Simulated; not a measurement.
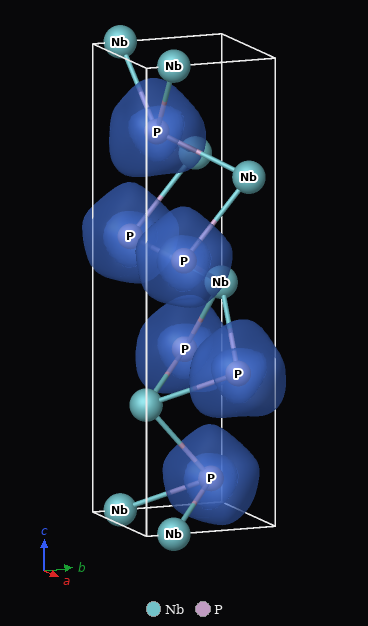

*NbP. Isosurface of the electron localisation function at 0.65 (blue), seen slightly off an axis. Core shells and regions of very low density are left out. Sticks mark near contacts.*

Space group Pmn2₁; a cell that goes back to a database of computed crystals (as listed there, or changed since), not necessarily the ambient phase; not relaxed (largest force 0.4 eV/Å).

The calculation used an electronic-structure code, DFT PBE, scalar-relativistic, plane waves, PAW.

Core electrons are frozen (PAW), and the valence fields are smoothed inside the atomic spheres.

Where are the electrons localised?

Answer. The surface consists of four regions wrapped around P (the valence shell of each), counted in one cell of 8 atoms. Regions shared between cells count once.

Values along some short contacts:
Nb–P (2.53 Å): the ELF peaks at about 0.80 in the valence shell of P, 0.9 Å from its nucleus, and is about 0.40 at the midpoint.

Does the calculation give a band gap?

Answer. It is metallic or semimetallic at this level of theory: no gap opens.

Cost: the PBE single point behind this (8 atoms in its input) took 14 s on 2 threads of AMD EPYC 9R45 (Zen 5), with a peak memory of 0.98 GiB. Launch command: `dft run input.yaml --threads 2 --pin off --max-ram 5120MiB --backend cpu --events-out ev --progress --plain --runs-dir out`. The host was shared, and the program was a development build.
